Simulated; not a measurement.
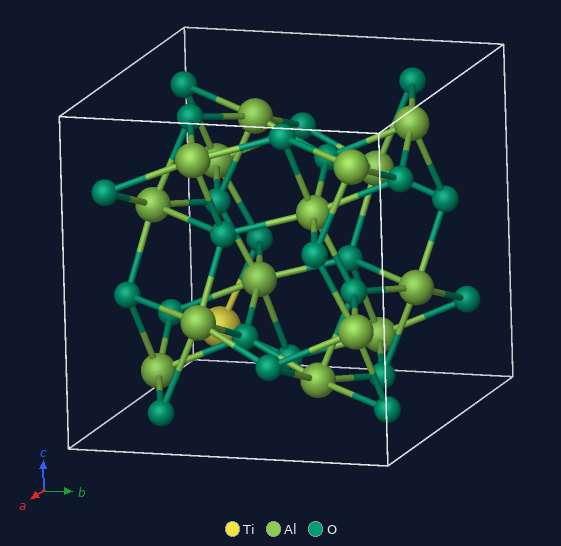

View slightly off an axis, drawn as a ball-and-stick model. The outline marks the simulation cell. Cell: a = 7.015 Å, b = 7.015 Å, c = 7.015 Å, α = 85.77°, β = 85.77°, γ = 85.77°.

What is this?

- The solid is TiAl15O24.
- Space group: R3 (No. 146). Lattice: rhombohedral (trigonal R).
- There are 40 atoms in the cell: 1 Ti, 15 Al, 24 O.
- Ti is coordinated by six O in a distorted octahedral arrangement at about 1.9 to 2.0 Å. Each Al has six O in a distorted octahedral arrangement at about 1.8 to 2.0 Å. Not all metal-metal contacts are counted.
- Neighbours within bonding distance: O 4. Not all metal-metal contacts are counted.
- The bonds build a three-dimensional framework.

The structure comes from a structure listed in the Materials Project, repeated into a supercell with a point defect put in. The atoms were relaxed in a fixed cell with DFT PBEsol, scalar-relativistic, plane waves, PAW.

The PBEsol relaxation behind this (40 atoms in its input) took 19 s of wall time on 8 threads of Arm Neoverse V1, with a peak memory of 0.82 GiB. The host was shared, so the time is rough. The program was a development build.
